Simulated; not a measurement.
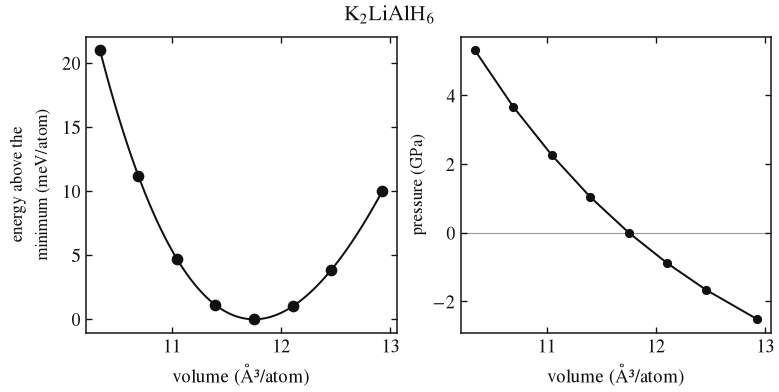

Calculation: third-order Birch-Murnaghan fit to density functional energies at scaled volumes of the given relaxed cell, shape and atoms relaxed at each volume (as far as symmetry leaves them free); energies count from the fitted minimum; plane waves with PAW datasets, Γ-centred k mesh. Level: r2SCAN, no spin polarisation.

```
       setting     value
   wave cutoff    500 eV
        k mesh     6×6×6
   occupations  Gaussian
smearing width   0.02 eV
```

Structure:
```cif
data_structure
_symmetry_space_group_name_H-M 'P 1'
_symmetry_Int_Tables_number 1
_cell_length_a 5.4980
_cell_length_b 5.4980
_cell_length_c 5.4980
_cell_angle_alpha 60.000
_cell_angle_beta 60.000
_cell_angle_gamma 60.000
_cell_volume 117.52
loop_
_atom_site_label
_atom_site_type_symbol
_atom_site_fract_x
_atom_site_fract_y
_atom_site_fract_z
_atom_site_occupancy
K1 K 0.75000 0.75000 0.75000 1
K2 K 0.25000 0.25000 0.25000 1
Li1 Li 0.50000 0.50000 0.50000 1
Al1 Al 0.00000 0.00000 0.00000 1
H1 H 0.77181 0.22819 0.22819 1
H2 H 0.77181 0.22819 0.77181 1
H3 H 0.22819 0.77181 0.77181 1
H4 H 0.22819 0.77181 0.22819 1
H5 H 0.22819 0.22819 0.77181 1
H6 H 0.77181 0.77181 0.22819 1
```

Caption: Energy above the minimum and pressure against volume for K₂LiAlH₆, space group Fm-3m (No. 225).

A third-order Birch–Murnaghan fit gives V0 = 11.75 Å³/atom, B0 = 32.1 GPa and B′ = 4.0. The energy above the minimum is 21.0 meV/atom at volume 10.342 Å³/atom and 10.0 meV/atom at 12.927 Å³/atom; the lowest computed point is at volume 11.752 Å³/atom (0.0 meV/atom), in a single well. The pressure falls from 5.32 GPa at volume 10.342 Å³/atom to −2.52 GPa at 12.927 Å³/atom, and changes sign near 11.75 Å³/atom.

Wall times with 10 atoms in the input, where recorded: r2SCAN cell relaxation, 12 s; r2SCAN relaxation (7 runs), 13 to 27 s each. They ran on 2 threads of Arm Neoverse V1 or Intel Xeon Platinum 8259CL (Skylake/Cascade Lake). Launch command: `dft run input.yaml --threads 2 --pin off --max-ram 5120MiB --backend cpu --events-out ev --progress --plain --runs-dir out`. This isn't a like-for-like benchmark. The hosts were shared with other jobs. The program was a development build.
